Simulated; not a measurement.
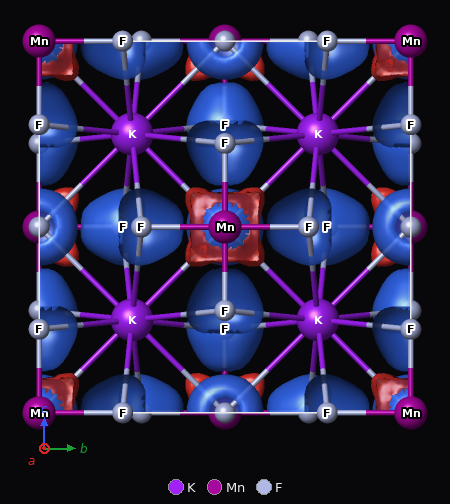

The picture shows: K2MnF6. Bonding charge density, ρ(crystal) − Σ ρ(neutral atoms): blue surfaces at +0.05 and red ones at −0.05 e/Å³, in the conventional cell seen along the a axis (the regions close to the nuclei are left out). Cores are masked to 1.0 Å (K), 0.9 Å (Mn) and 0.6 Å (F).

Space group Fm-3m; not relaxed (largest force 0.4 eV/Å); the calculation finds a residual pressure of about 4 GPa at this fixed cell; spin-polarised. Net moment 3.0 μB in the 9-atom cell of the calculation; other magnetic orders weren't tried. Effective Hubbard U: 3.9 eV on Mn d. The cell comes from a database of computed structures, not from a measurement.

The calculation used DFT PBE+U, scalar-relativistic, plane waves, PAW.

Core electrons are frozen (PAW), so the fields are smoothed inside the atomic spheres.

Input file:

```
crystal:
  lattice:
    - [0.0, 4.0345945914, 4.0345945914]
    - [4.0345945914, 0.0, 4.0345945914]
    - [4.0345945914, 4.0345945914, 0.0]
  atoms:
    - { symbol: K, position: [0.25, 0.25, 0.25] }
    - { symbol: K, position: [0.75, 0.75, 0.75] }
    - { symbol: Mn, position: [0.0, 0.0, 0.0], spin: 4.0 }
    - { symbol: F, position: [0.775332, 0.775332, 0.224668] }
    - { symbol: F, position: [0.775332, 0.224668, 0.775332] }
    - { symbol: F, position: [0.224668, 0.775332, 0.224668] }
    - { symbol: F, position: [0.224668, 0.224668, 0.775332] }
    - { symbol: F, position: [0.224668, 0.775332, 0.775332] }
    - { symbol: F, position: [0.775332, 0.224668, 0.224668] }
magnetization:
  spin_polarized: true
basis:
  ecutwfc: 420
  fft_grid_basis: typed
kpoints:
  mp_grid: { grid: [6, 6, 6] }
hamiltonian:
  xc: pbe
  hubbard: { sites: [{ species: Mn, l: d, u_eff: 3.9 }] }
  pseudopotentials: { kind: paw }
scf:
  occupations: { method: gaussian, width: 0.05 }
output:
  forces: true
  stress: true
  eigenvalues: true
  bader: true
  write_density: true
  volumetric_format: npy
  populations: true
  elf: true
```

Run with:

```sh
dft run input.yaml --threads 2 --pin off --max-ram 4096MiB --backend cpu --events-out ev --progress --plain --runs-dir out
```

The picture shows the conventional cell (a = 8.07 Å, b = 8.07 Å, c = 8.07 Å, α = 90.00°, β = 90.00°, γ = 90.00°).

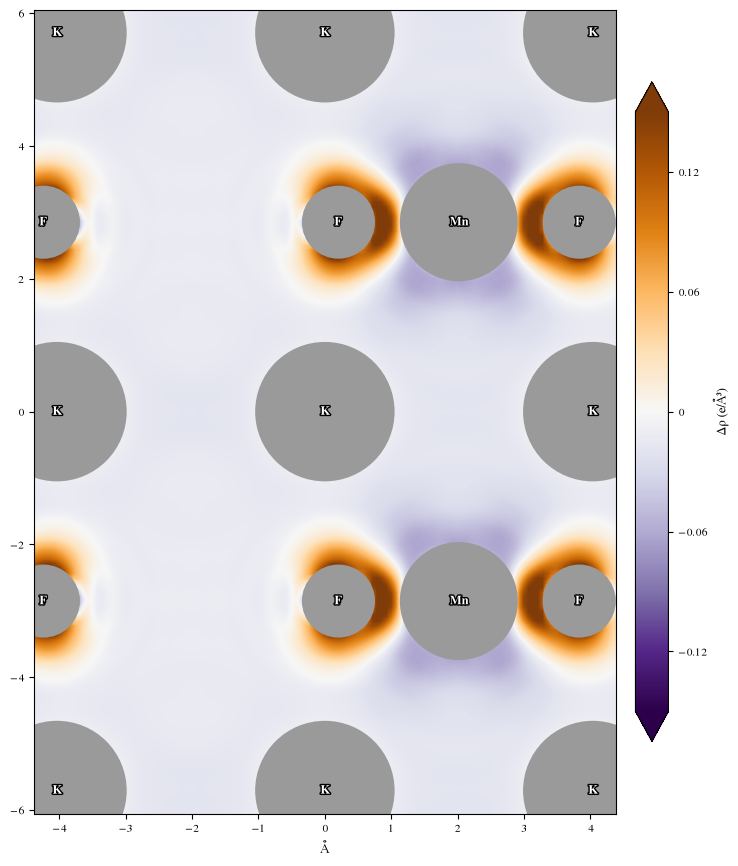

The same field as a map on the (011) plane of the conventional cell, with grey discs over the atomic cores.

Q: What does the deformation density say about the bonding?

A: F–Mn (1.81 Å): Δρ is +0.06 e/Å³ at the midpoint (inside or at the edge of a masked core, so read it with care).
- F–K (2.86 Å): Δρ is −0.012 e/Å³ at the midpoint, so little or no bond charge builds up halfway.
- K–Mn (3.49 Å): Δρ is −0.03 e/Å³ at the midpoint.
- Over the whole cell, outside the masked cores, the largest gain, 0.22 e/Å³, lies 0.7 Å from a fluorine nucleus and 1.1 Å from a manganese one, and the largest loss lies at the edge of the masked core of Mn.
- The rearranged charge, half the integral of |Δρ|, is about 0.19 e an atom.
- Bader charges: K +0.90, Mn +2.16 and F −0.66 e.

Run time: 62 s on 2 threads of Arm Neoverse N1, with other jobs on the host, peak memory 0.57 GiB.
